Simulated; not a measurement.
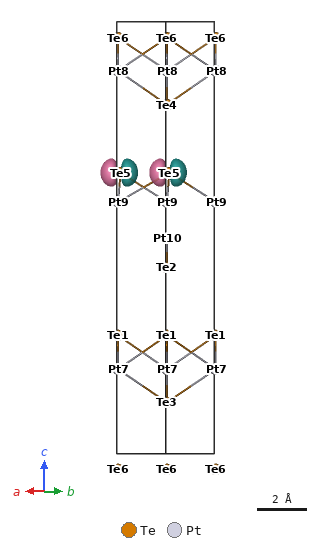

Te$_{3}$Pt$_{2}$: one atom of the 10-atom cell (and its periodic copies) was moved a little. Density after less density before, teal at +0.8 and pink at −0.8 e/Å³, seen along [110]; cell a = 4.02 Å, b = 4.02 Å, c = 17.92 Å, α = 96.49°, β = 96.49°, γ = 60.00°. The lobes lie largely inside the PAW sphere, where the density is a smoothed one.

Space group C2/m; the calculation finds a residual pressure of about −2 GPa at this fixed cell. The cell comes from a database of computed structures, not from a measurement.

Theory: DFT PBEsol, scalar-relativistic, plane waves, PAW.

Q: Which atom moved, and which way?

A: Te5 moved towards the teal lobe, to the right in the picture. In the run the shift was 0.10 Å along [−1 1 0] in the axes of the cell drawn.

Q: How much does the computed force on the atom change?

A: The force on it changes by 0.70 eV/Å along the move, against it: a stiffness of about 7 eV/Å² for this sublattice shift.

Run times: of two timed runs behind this (inputs of 10 atoms), the shorter took 1.9 min of wall time and the longer 2.5 min, on 2 threads of Intel Xeon Platinum 8259CL (Skylake/Cascade Lake). The hosts were shared, so the times are rough. The program was a development build.
